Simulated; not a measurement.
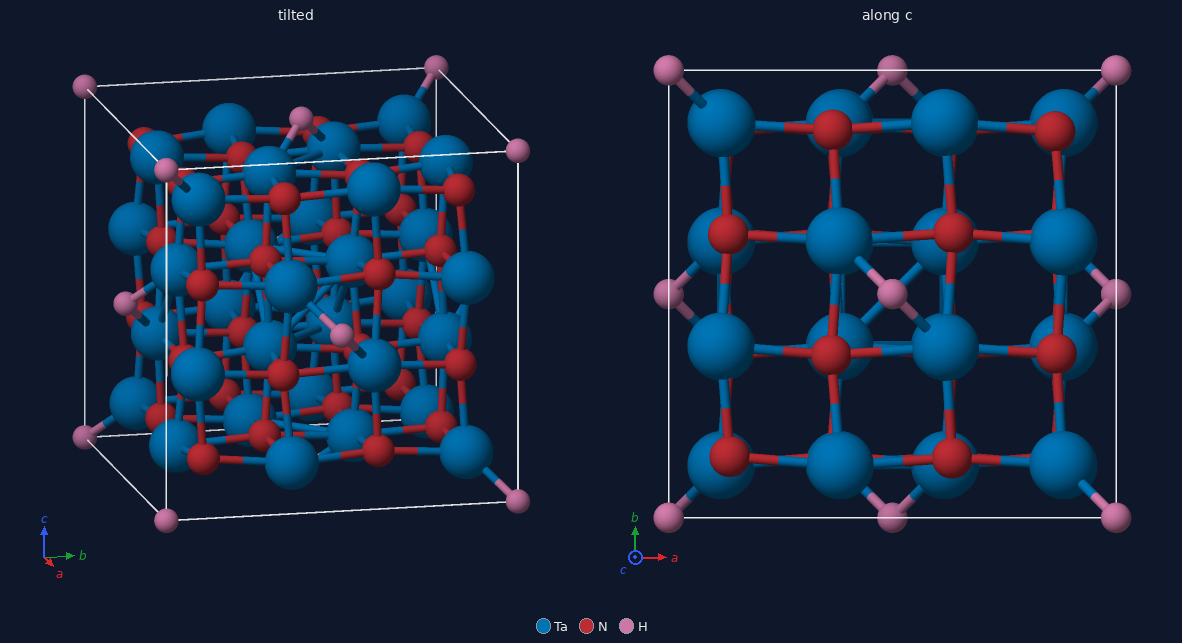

An orthographic ball-and-stick view of the structure, slightly off an axis and along the c axis. The edges of the conventional unit cell are marked.

Describe the arrangement of the atoms.

It has the composition Ta8HN8. The symmetry is that of F-43m (No. 216), on a face-centred cubic lattice. Atoms per cell: 68 (32 Ta, 4 H, 32 N). With all contacts inside bonding distance counted, the coordination numbers are Ta 9 to 10 (mean 9.5), H 4 and N 6. Some metal-metal contacts may not be counted.

Origin of the cell: a structure as deposited in the Crystallography Open Database, repeated into a supercell with a point defect put in. Later steps of the study changed the cell or its atoms. The atoms were relaxed in a fixed cell with DFT PBE, scalar-relativistic, plane waves, PAW.

A run of the PBE relaxation behind this (17 atoms in its input) took 2 min of wall time on 4 threads of Intel Xeon Platinum 8488C (Sapphire Rapids), with a peak memory of 1.2 GiB. The host was shared, and the program was a development build.
